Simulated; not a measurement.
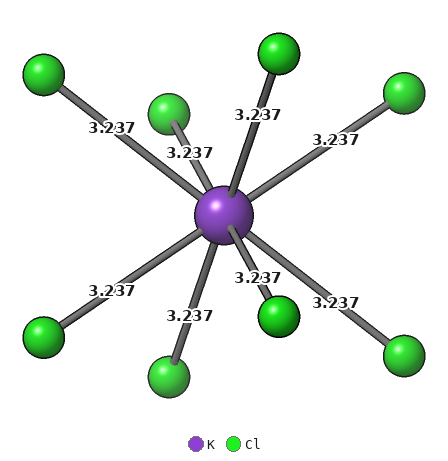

The surroundings of site K1 (at 0.500, 0.500, 0.500) in KCl in space group Pm-3m, with bond lengths in Å.

Origin of the cell: the geometry relaxed with the program, DFT PBEsol, scalar-relativistic, plane waves, PAW.

```
K Cl
1.0
     3.73732    0.00000    0.00000
     0.00000    3.73732    0.00000
     0.00000    0.00000    3.73732
K Cl
1 1
Cartesian
  1.8687 1.8687 1.8687
  0.0000 0.0000 0.0000
```

Bond valence s = exp((R0 − d)/b), R0 fitted to published crystal structures with b = 0.37 Å; R0 in Å: K+–Cl 2.509.

### Calculate the bond-valence sum of K1 from the bonds drawn.

8 × 0.140 = 1.12 v.u., against a formal valence of 1: overbonded (bonds short for this ion) by 0.12.

### And over the whole structure?

| site | x, y, z | formal valence | bond-valence sum | difference |
| --- | --- | --- | --- | --- |
| K1 | 0.500, 0.500, 0.500 | +1 | 1.12 | 0.12 |
| Cl1 | 0.000, 0.000, 0.000 | −1 | 1.12 | 0.12 |

These sums include all anions within 5 Å. The global instability index (root mean square of the differences over all atoms) is 0.12 v.u.: moderate strain, common in real structures.

Cost: the PBEsol cell relaxation behind this (2 atoms in its input) took 72 s on one thread of Arm Neoverse N1. Command: `dft run input.yaml --threads 1 --pin off --max-ram 1331MiB --backend cpu --events-out ev --progress --plain --runs-dir out`. The host was shared, so the time is rough. The program was a development build.
